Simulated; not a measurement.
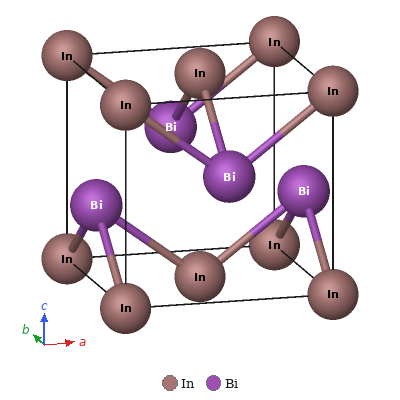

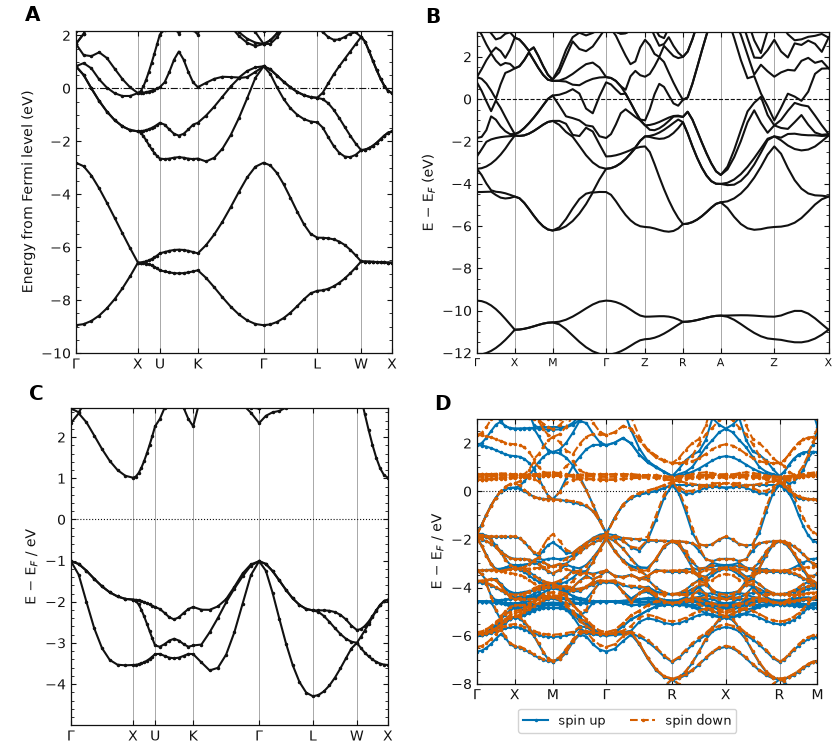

The first picture shows a structure, the second four computed band structures of different materials (energies from the Fermi level, put mid-gap where there is a gap). The structure was calculated with DFT, PBE, PAW with the program's default frozen-core files, scalar-relativistic, no spin polarisation.

> Which plot belongs to the structure shown?

B. The structure is InBi, space group P4/nmm, 4 atoms in the cell, and the calculation gives a metal. The others: A is NaTl, space group Fd-3m (No. 227), 4 atoms in the cell (PBE, metal); C is CaSe, space group Fm-3m, 2 atoms in the cell (PBE, gap 2.0 eV); D is GdBPd₃, space group Pm-3m (No. 221), 5 atoms in the cell (PBE, metal).

Timing: 4 timed runs behind this (inputs of 2 to 5 atoms) needed 7.7 to 35 s of wall time each, on 1 to 2 threads (processor not recorded). The program was a development build.
